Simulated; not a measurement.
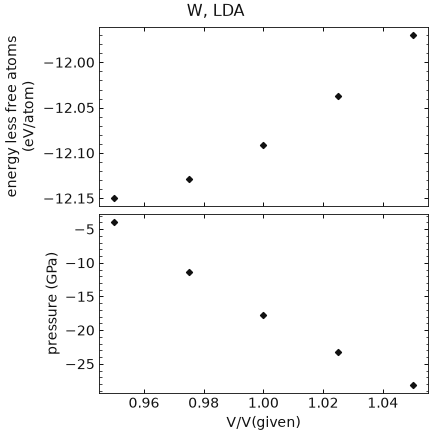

Figure. Energy less free atoms and pressure against V/V(given) for W, space group Fm-3m (No. 225).

V(given) is 16.73 Å³/atom.

The energy less free atoms rises from −12.1494 eV/atom at V/V(given) 0.950 to −11.9704 eV/atom at 1.050. The pressure falls from −4.0 GPa at V/V(given) 0.950 to −28.1 GPa at 1.050.

How it was computed, with an electronic-structure code: periodic Kohn-Sham DFT of a crystal at fixed atoms, scaled to the stated factor times the given cell; pressure positive in compression, energy less spherical unpolarised free atoms. Level: LDA.

- method: all-electron LAPW
- relativity: scalar
- k mesh: 14×14×14
- occupations: Fermi–Dirac
- smearing width: 0.05 eV
- basis error target: 0.25 (meV/atom)
- nucleus: Gaussian

Cell as given: a = 2.871 Å, b = 2.871 Å, c = 2.871 Å, α = 60.00°, β = 60.00°, γ = 60.00°; 1 atom.

Keep in mind: no spin-orbit coupling on heavy atoms; the volumes run don't bracket the minimum of the energy, so any equilibrium value is extrapolated.

Input of one of the runs behind the figure:
```
crystal:
  lattice:
    - [0.0, 2.03, 2.03]
    - [2.03, 0.0, 2.03]
    - [2.03, 2.03, 0.0]
  atoms:
    - { symbol: W, position: [0.0, 0.0, 0.0] }
kpoints:
  mp_grid: { grid: [14, 14, 14] }
  band_path:
    path:
      - [0.0, 0.0, 0.0]
      - [0.5, 0.0, 0.5]
      - [0.625, 0.25, 0.625]
      - [0.375, 0.375, 0.75]
      - [0.0, 0.0, 0.0]
      - [0.5, 0.5, 0.5]
      - [0.5, 0.25, 0.75]
      - [0.5, 0.0, 0.5]
    npoints: 14
scf:
  occupations: { method: fermi_dirac, width: 0.05 }
hamiltonian:
  xc: lda
  pseudopotentials: { kind: all_electron, lapw: { basis_error: 0.00025 } }
output:
  forces: true
  stress: true
  eigenvalues: true
  fatbands: true
  populations: true
  dos: { projected: true, de: 0.2, e_range: [-14, 8] }
```

Launched with:
```bash
dft run input.yaml --threads 1 --pin off --max-ram 3072MiB --backend cpu --events-out ev --progress --plain --runs-dir out
```

Run times: 5 timed runs behind this took 16 to 25 s of wall time each (median 17 s), on one thread of Arm Neoverse V2. The hosts were shared, so the times are rough. The program was a development build.
